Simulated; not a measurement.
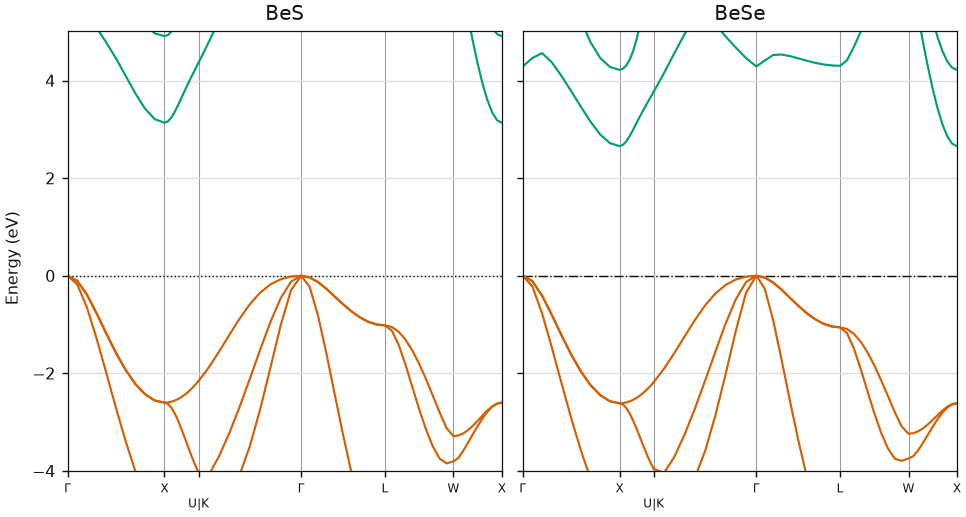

Band structures of two compounds with space group F-43m and 2 atoms in the cell that differ in one element, each in its own cell. Zero is the valence-band top, or the Fermi level for a metal. DFT, PBE, plane waves, PAW, no spin polarisation.

Question: What does putting Se in place of S do to the gap?

Answer: Gaps along the path: BeS 3.14 eV (indirect), at 14.4 Å³ per atom; BeSe 2.66 eV (indirect), at 17.2 Å³ per atom. Going from S to the heavier Se narrows the gap by 0.48 eV.

Of two timed runs behind this (PBE band structure), the shorter took 1.4 s of wall time and the longer 2 s, on 2 threads of AMD EPYC 7R13 (Zen 3). Shared hosts; development build.
